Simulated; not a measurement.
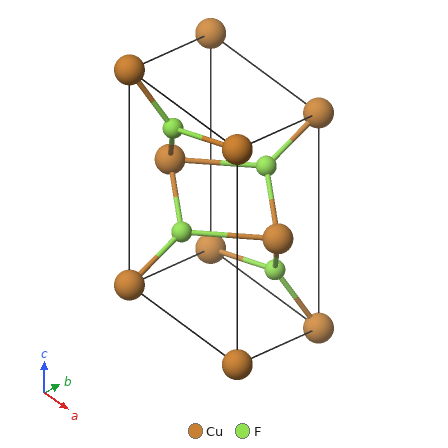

System: CuF₂, space group P2_1/c (No. 14). The picture shows the cell.

Starting cell:
```yaml
crystal:
  lattice:
    - [3.33421, 0.00000, 0.04287]
    - [0.00000, 4.49405, 0.00000]
    - [-2.73093, 0.00000, 4.54055]
  atoms:
    - { symbol: Cu, position: [0.00000, 0.00000, 0.00000] }
    - { symbol: Cu, position: [0.00000, 0.50000, 0.50000] }
    - { symbol: F, position: [0.25600, 0.30335, 0.29014] }
    - { symbol: F, position: [0.74400, 0.80335, 0.20986] }
    - { symbol: F, position: [0.74400, 0.69665, 0.70986] }
    - { symbol: F, position: [0.25600, 0.19665, 0.79014] }
```

Input of one of the runs behind the figure:
```
crystal:
  lattice:
    - [3.3342088695, 0.0, 0.0428673069]
    - [0.0, 4.4940470066, 0.0]
    - [-2.7309321189, 0.0, 4.5405467612]
  atoms:
    - { symbol: Cu, position: [0.0, 0.0, 0.0], spin: 1.0 }
    - { symbol: Cu, position: [0.0, 0.5, 0.5], spin: -1.0 }
    - { symbol: F, position: [0.2559950224, 0.3033450663, 0.2901352005] }
    - { symbol: F, position: [0.7440049776, 0.8033450663, 0.2098647995] }
    - { symbol: F, position: [0.7440049776, 0.6966549337, 0.7098647995] }
    - { symbol: F, position: [0.2559950224, 0.1966549337, 0.7901352005] }
basis:
  ecutwfc: 500
  ecutrho_ratio: 4
kpoints:
  mp_grid: { grid: [10, 6, 6] }
hamiltonian:
  xc: r2scan
scf:
  occupations: { method: gaussian, width: 0.05 }
output:
  forces: true
  stress: true
  eigenvalues: true
  populations: true
  write_density: true
  write_potential: true
  elf: true
  volumetric_format: npy
magnetization:
  spin_polarized: true
```

Launched with:
```bash
dft run input.yaml --threads 4 --pin off --max-ram 7168MiB --backend cpu --events-out ev --progress --plain --runs-dir out
```

Computed with an electronic-structure code: plane-wave density functional theory, PAW datasets, Gaussian smearing 0.05 eV: magnetic starts at the geometry given; energies counted from the first row's state on a like mesh; signs (u up, d down) over the magnetic atoms in order. Level: r2SCAN, collinear spin.

```json
{"setting": "PAW set", "value": "soft_2"}
{"setting": "wave cutoff", "value": "500 eV"}
{"setting": "k mesh of first row", "value": "10×6×6"}
```

Key: 1 = ferromagnetic (signs uu); 2 = no spin polarisation; 3 = antiferromagnetic in the cell (signs ud); 4 = small parallel starting moments (signs uu).

Describe the result: the energy relative to the first start of each magnetic start.

Among these starts the lowest is no. 3, at −6 meV/atom; the next, no. 1, is 6 meV/atom higher.

| magnetic start | energy relative to the first start (meV/atom) | largest moment (μB) | pressure (GPa) | gap on the k mesh (eV) |
| --- | --- | --- | --- | --- |
| no. 1 | 0 | 0.784 | 0.05 | 0.748 |
| no. 2 | 129 | 0.000 | −0.95 | 0.000 |
| no. 3 | −6 | 0.744 | −0.25 | 1.193 |
| no. 4 | 0 | 0.784 | 0.05 | 0.748 |

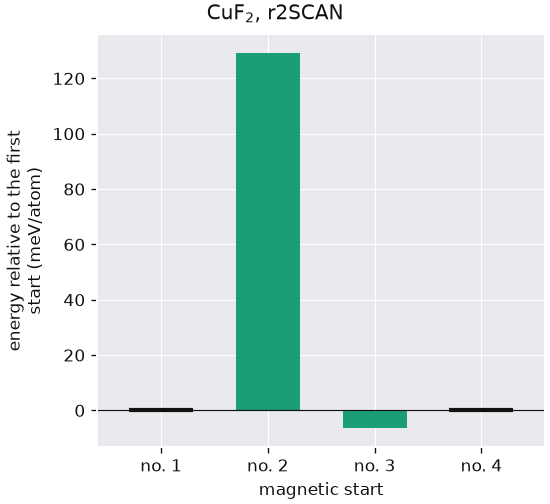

Wall times with 6 atoms in the input, where recorded: r2SCAN single point (3 runs), 10 to 52 s each; r2SCAN fixed-volume relaxation, 66 s. They ran on 4 threads of Arm Neoverse V2. This isn't a like-for-like benchmark. The hosts were shared, so the times are rough. The program was a development build.
